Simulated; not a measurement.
# A point defect in MgO: what the electrons do

Supercell: a = 7.34 Å, b = 7.34 Å, c = 11.26 Å, α = 102.18°, β = 102.18°, γ = 110.64°.

The calculation used DFT PBE, scalar-relativistic, plane waves, PAW.

Core electrons are frozen (PAW), so the maps are meaningful between the atoms, not at the nuclei.

## 1. The defect

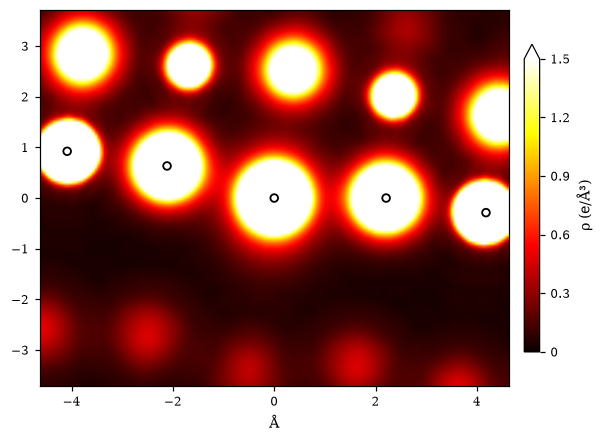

A point defect in MgO, in a 48-site supercell (relaxed): valence pseudo-density, on a plane through the defect site (centre) and two of its neighbours; periodic copies of the defect may show near the edges. Circles mark nuclei.

Host space group P6_3/mmc; k mesh 2×2×2, Gaussian smearing of 0.05 eV; spin-polarised. The host cell comes from a database of computed structures, not from a measurement. Periodic copies of the defect are only 7.3 Å apart, so its states may overlap. The defect started at one place with small seeded moments; other sites and spin states weren't tried.

Question: Which defect is it: Sb on a magnesium site, a magnesium vacancy or interstitial H?

Answer: Sb on a magnesium site: the site holds an atom whose density differs from that of its host twins. Counted by group (filled d shells left out), the cell holds 3 valence electrons more than the perfect one.

## 2. Spin

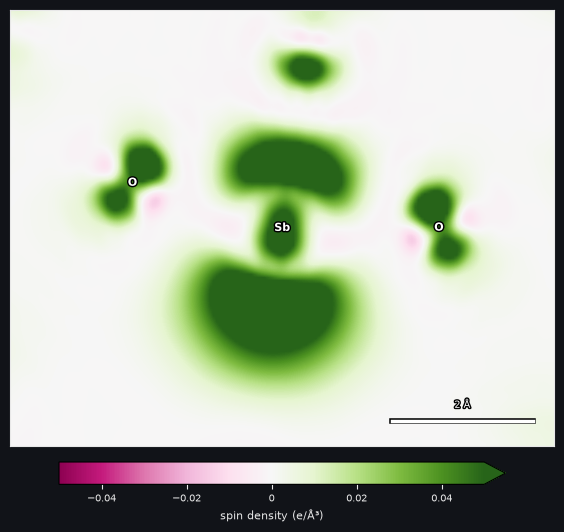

*Sb on a magnesium site in MgO (48-site supercell, relaxed). Spin density (up less down): a map on a plane through the defect site (centre) and two of its neighbours; periodic copies of the defect may show near the edges.*

Question: What does the spin density show?

Answer: The supercell carries 1.0 μB. The unpaired spin is localised: about 95 % of it stands above the even share that like atoms far from the site hold, and about 70 % lies on the five atoms within 2.3 Å of the site, out of 48. The largest shares are on the Sb atom at the site (50 %), one O atom 2.6 Å from the site (15 %), two O atoms 2.2 Å from the site (15 % together) and one O atom 3.7 Å from the site (under 10 %). Shares are sums over atomic cells sized by the Bader volumes, so neighbours' cells catch the tails of the central atom's orbitals, and their own moments can be near zero or opposite.

## 3. States near the Fermi level

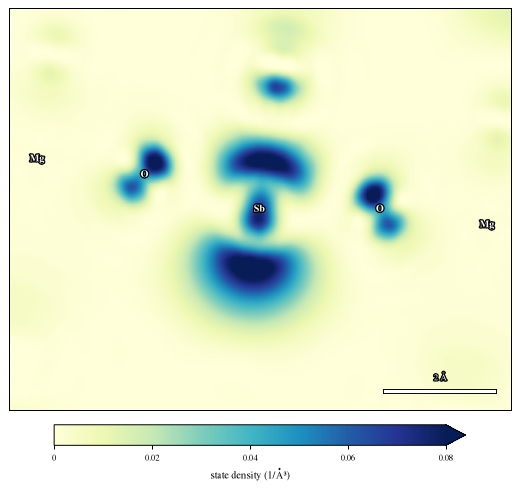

Sb on a magnesium site in MgO (48-site supercell, relaxed). Density of the Kohn–Sham states between −0.41 and −0.31 eV from the Fermi level (set midway between the highest filled and lowest empty level), scaled to one electron: a map on a plane through the defect site (centre) and two of its neighbours; periodic copies of the defect may show near the edges.

Question: Describe this state.

Answer: The state is localised: about 95 % of it stands above the even share that like atoms far from the site hold, and about 70 % lies on the five atoms within 2.3 Å of the site, out of 48. The largest shares are on the Sb atom at the site (45 %), one O atom 2.6 Å from the site (15 %), two O atoms 2.2 Å from the site (15 % together) and two O atoms 2.2 Å from the site (10 % together).
Shares are sums over atomic cells sized by the Bader volumes.
Projected on a minimal set of atomic orbitals, a measure other than the cells, its character is Sb 5p (60 %) and O 2p (30 %).
The window holds 1 spin-orbital, filled, all of one spin.
The perfect supercell's gap on this k mesh is 3.5 eV (semilocal functionals narrow gaps, and a coarse mesh can miss the band edges).

## 4. Another window

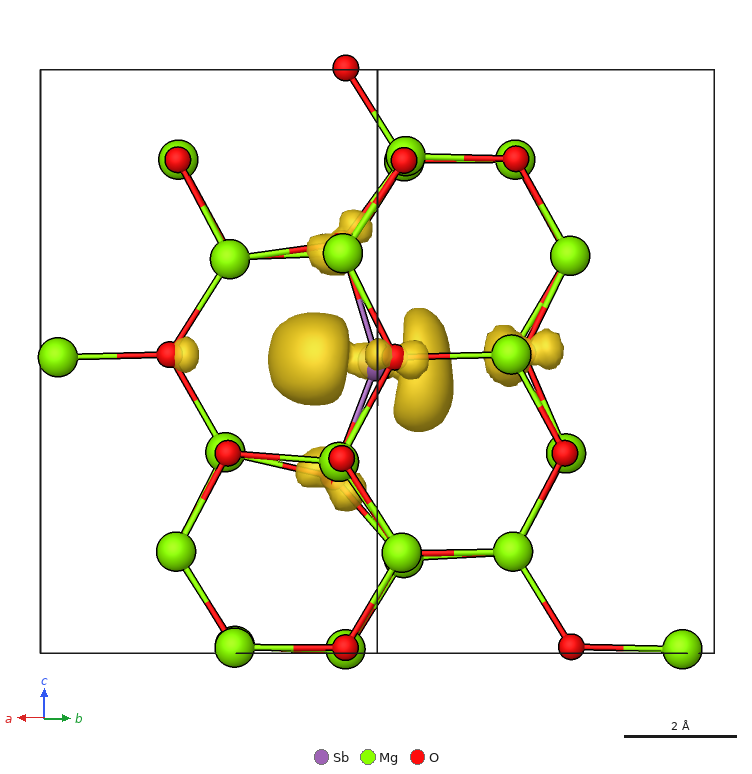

Sb on a magnesium site in MgO (48-site supercell, relaxed). Density of the Kohn–Sham states between +0.31 and +0.43 eV from the Fermi level (set midway between the highest filled and lowest empty level), scaled to one electron: yellow surface at 0.03 1/Å³, in the supercell (defect at the centre) seen along [110].

Question: Is this a localised defect state, and where does it sit?

Answer: The state is localised: about 90 % of it stands above the even share that like atoms far from the site hold, and about 70 % lies on the five atoms within 2.3 Å of the site, out of 48. The largest shares are on the Sb atom at the site (45 %), one O atom 2.6 Å from the site (15 %), two O atoms 2.2 Å from the site (15 % together) and two O atoms 2.2 Å from the site (10 % together).
- Shares are sums over atomic cells sized by the Bader volumes.
- Projected on a minimal set of atomic orbitals, a measure other than the cells, its character is Sb 5p (60 %) and O 2p (30 %).
- The window holds 1 spin-orbital, empty, all of one spin.
- The perfect supercell's gap on this k mesh is 3.5 eV (semilocal functionals narrow gaps, and a coarse mesh can miss the band edges).

## 5. Changing the charge

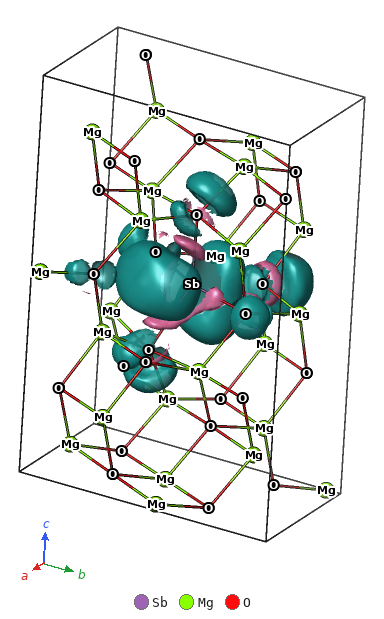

Sb on a magnesium site in MgO (48-site supercell, charge +1 at the neutral defect's positions). Change of density from the neutral defect, for each electron removed, positive where density is lost: teal surfaces at +0.01 and pink ones at −0.01 1/Å³, in the supercell (defect at the centre) seen slightly off an axis (the regions close to the nuclei are left out). Cores are masked to 0.9 Å (Sb), 0.9 Å (Mg) and 0.6 Å (O).

Host space group P6_3/mmc; k mesh 2×2×2, Gaussian smearing of 0.05 eV; spin-polarised; the charge is compensated by a uniform background, with no correction for the cell's size. The Sb atom has relaxed 0.4 Å away from where it was put; distances are from its end position. The host cell comes from a database of computed structures, not from a measurement. Periodic copies of the defect are only 7.3 Å apart, so its states may overlap. The defect started at one place with small seeded moments; other sites and spin states weren't tried.

Question: Where does the charge come from or go?

Answer: The map is the change of the whole density, so it holds the host's screening as well as the carrier: about 50 % of it stands above the even share that like atoms far from the site hold, and about 50 % lies on the five atoms within 2.3 Å of the site, out of 48. The largest shares are on the Sb atom at the site (25 %), one O atom 2.6 Å from the site (10 %) and two O atoms 2.2 Å from the site (15 % together).
Shares are sums over atomic cells sized by the Bader volumes.
The moment goes from 1.0 to 0.0 μB.
The moment changes by about one μB, so the electron removed is of one spin; this alone doesn't say whether it belongs to the defect or to a host band.

Run times: 4.6 min (neutral defect), 15 s (perfect supercell), 4.7 min (state densities) and 4.9 min (charged defect), on 4 threads of Arm Neoverse N1, with other jobs on the host.
